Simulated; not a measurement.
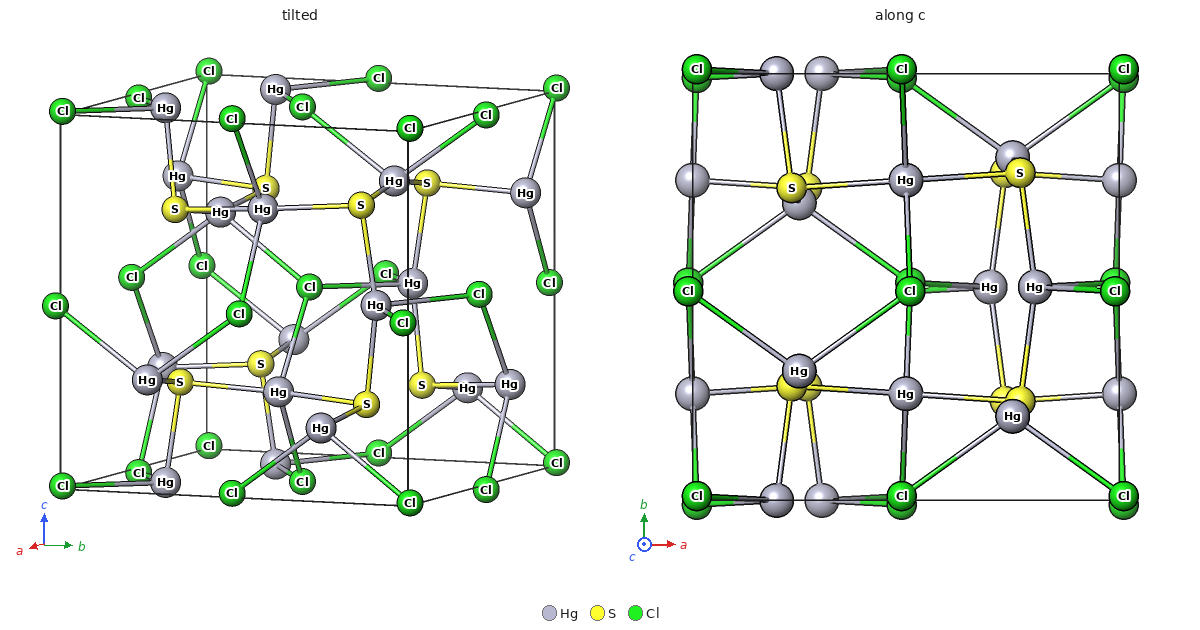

The image is a ball-and-stick drawing of a crystal, viewed slightly off an axis and along the c axis. The conventional unit cell is outlined; an atom on or near a face, edge or corner is repeated at each equivalent position. Cell: a = 9.03 Å, b = 9.03 Å, c = 9.03 Å, α = 90.00°, β = 90.00°, γ = 90.00°.

Note that this is a structure as deposited in the Crystallography Open Database, scaled to 103.2 % of the listed volume, and that it hasn't been relaxed. It went into a calculation with the program.

Notes on the structure:

The structure is one of Hg$_{3}$S$_{2}$Cl$_{2}$. It is body-centred cubic, space group I2_13 (No. 199). In the cell are 12 Hg, 8 S, 8 Cl, which makes 4 formula units. The neighbours of Hg are two S and two Cl (about 2.4 Å to S, 2.9 Å to Cl). Around each S lie three Hg in a trigonal pyramidal arrangement at about 2.4 Å. The Cl atoms are each bonded to three Hg in a trigonal planar arrangement at about 2.9 Å. The bonds build a three-dimensional framework.

Electronic-structure method: unnamed code, DFT, PAW plane waves, r2SCAN. Parameters: plane waves up to 500 eV, k-points about 0.25 Å⁻¹ apart, Fermi-Dirac smearing of 0.017 eV, no spin polarisation.

Is it conducting or gapped at this level?

A semiconductor at this level, with a gap of 2.39 eV on the k-mesh.

What charge does Bader's analysis assign to each element?

Hg +0.69 e; S -0.39 e; Cl -0.64 e.

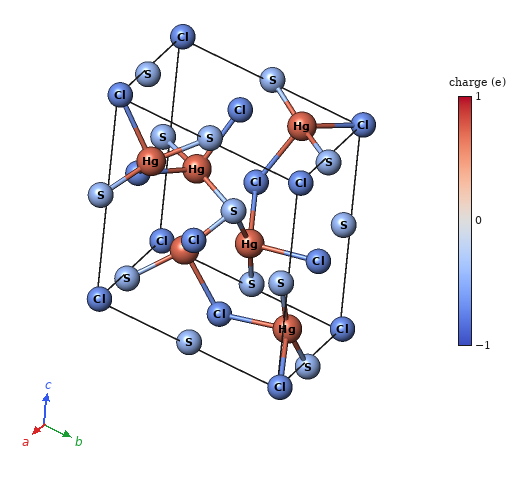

The atoms coloured by those charges. The run's cell of 14 atoms is drawn, so axes and origin can differ from the first picture.

Is this the optimised geometry for these settings?

No. The largest force is 0.37 eV/Å, on S. The pressure is -0.6 GPa, so the cell would contract.

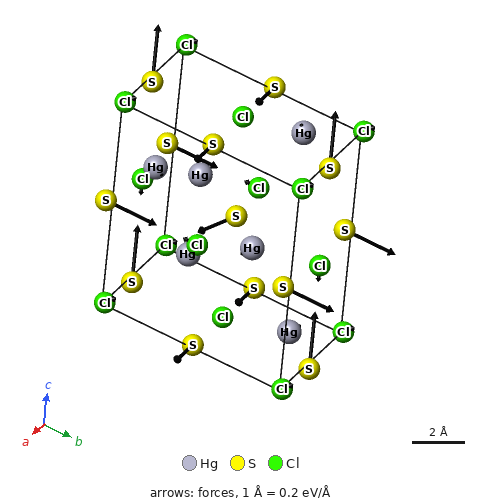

The forces as arrows. The run's cell of 14 atoms is drawn, so axes and origin can differ from the first picture.

Timing: the run behind this (14 atoms in its input) needed 4.7 min on one thread (processor not recorded). The program was a development build.
